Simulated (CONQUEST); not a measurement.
**Energy of NbGeSb along an even scaling of the cell**

System: NbGeSb (P4/nmm, 6 atoms in the cell).
Method: Kohn-Sham DFT of a periodic cell, PBEsol, PseudoDojo NC PBEsol, no spin polarisation (CONQUEST 1.3).

The 7 runs differ only in the geometry, by an even scaling of the cell at fixed fractional positions. The structure derives from a Materials Project entry.

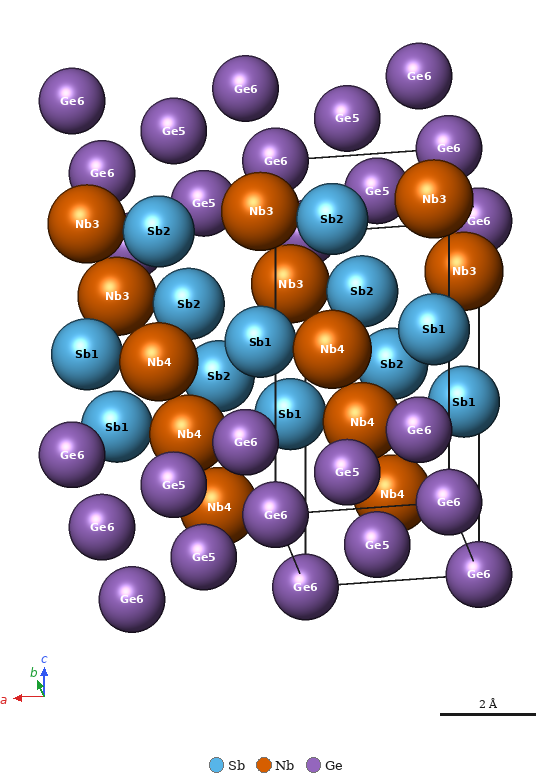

Figure 1. The structure of run 4 (spheres-only view of the cell of the calculation, repeated 2 × 2 × 1, seen at an oblique angle; atoms are numbered from 1 in the order of the input).

## Input of run 4
```
IO.Title NbGeSb
IO.Coordinates coords.dat
IO.FractionalAtomicCoords T
IO.Iprint 2
IO.Iprint_init 1
General.NumberOfSpecies 3
General.PseudopotentialType hamann
AtomMove.TypeOfRun static
AtomMove.FullStress T
Grid.PointsAlongX 36
Grid.PointsAlongY 36
Grid.PointsAlongZ 80
DM.SolutionMethod diagon
Diag.MPMesh T
Diag.GammaCentred T
Diag.MPMeshX 6
Diag.MPMeshY 6
Diag.MPMeshZ 3
Diag.kT 0.00183747
minE.SCTolerance 1e-6
SC.MaxIters 100
IO.AtomChargeOutput T
%block ChemicalSpeciesLabel
1 121.750 Sb
2 92.910 Nb
3 72.610 Ge
%endblock
```

Command:
```bash
OMP_NUM_THREADS=1 Conquest
```

Lattice vectors (Å) and fractional positions of run 4:
```
   3.735311    0.000000    0.000000
   0.000000    3.735311    0.000000
   0.000000    0.000000    8.258005
Sb  0.000000  0.500000  0.386422
Sb  0.500000  0.000000  0.613578
Nb  0.000000  0.500000  0.754865
Nb  0.500000  0.000000  0.245135
Ge  0.500000  0.500000  0.000000
Ge  0.000000  0.000000  0.000000
```

Run 6 has the same physical settings and fractional positions; its lattice vectors (Å) are:
```
   3.784466    0.000000    0.000000
   0.000000    3.784466    0.000000
   0.000000    0.000000    8.366675
```

## Results, with one run withheld

| run | volume per atom (Å³) | free energy per atom, from the lowest run given (meV) | pressure (GPa) |
| --- | --- | --- | --- |
| 1 | 18.051 | 21.34 | 7.75 |
| 2 | 18.435 | 6.79 | 4.43 |
| 3 | 18.819 | 0.00 | 1.16 |
| 4 | 19.203 | 0.49 | −1.45 |
| 5 | 19.587 | 6.32 | −3.47 |
| 6 | 19.972 | ? | ? |
| 7 | 20.356 | 33.91 | −7.91 |

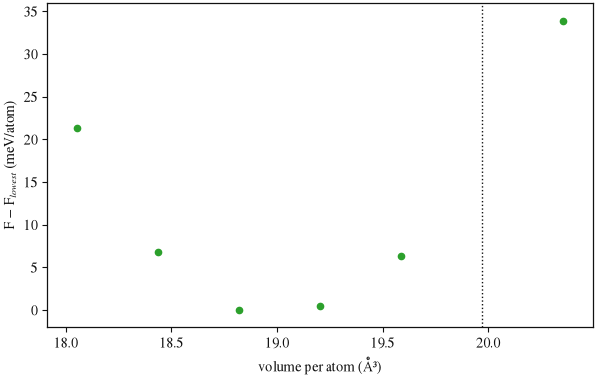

Figure 2. Free energy per atom of the runs given; the dotted line marks run 6.

Estimate the energy of run 6 from the others.

A cubic polynomial in V^(−2/3) (the Birch–Murnaghan form), fitted to the 6 runs given, misses them by at most 0.21 meV per atom. With x = V^(−2/3) − 0.14019 Å⁻², it reads F = −0.55187 − 463.99 x + 8.9418e+05 x² + 5.222e+06 x³ (meV per atom). At run 6 it gives 17.90 meV per atom, and the run itself gives 17.34. The slope of the fit gives a pressure −dF/dV of −5.76 GPa there, and the run prints −5.87 GPa. The two needn't agree exactly: the fit is approximate, and the printed stress carries an error of its own. The fit has its minimum at 18.999 Å³ per atom, where V d²F/dV² gives 133 GPa. Cell shape and fractional positions are held, so this is the stiffness under even scaling; the relaxed bulk modulus wasn't computed.

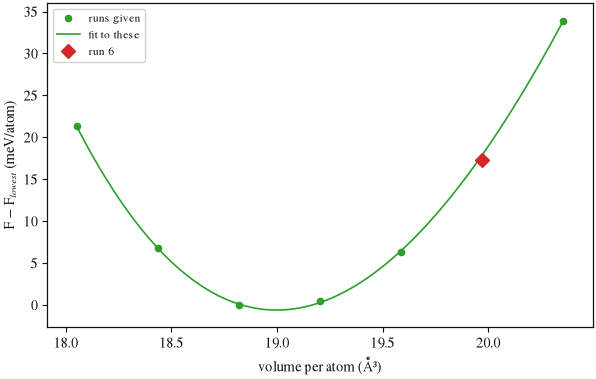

Figure 3. The fit and the withheld run.

## Some lines of the output (run 6)
```
[...]
          DFT Total Energy                 :      -484.456289836438202 Ha
          Free Energy (E-TS)               :      -484.486010784865414 Ha
          DFT Total Energy                 :      -484.449037093515415 Ha
          Free Energy (E-TS)               :      -484.481705564714559 Ha
          DFT Total Energy                 :      -484.474256279574035 Ha
          Free Energy (E-TS)               :      -484.480704337583802 Ha
          DFT Total Energy                 :      -484.480065982091389 Ha
          Free Energy (E-TS)               :      -484.480699566066789 Ha
          DFT Total Energy                 :      -484.480078639388978 Ha
          Free Energy (E-TS)               :      -484.480699922369297 Ha
          DFT Total Energy                 :      -484.480080325366316 Ha
      | Free Energy as E-TS      =      -484.480699922369297 Ha
      |* DFT total energy        =      -484.480080325366316 Ha
    force: Average pressure:     -5.87216056 GPa
```

Notes: With a small basis of atomic orbitals these values can differ much from converged plane-wave results.

Run times: 7 timed runs behind this (PBEsol equation of state) needed 81 to 88 s of wall time each (median 88 s), on one thread of AMD EPYC 9R45 (Zen 5). The hosts were shared, so the times are rough.
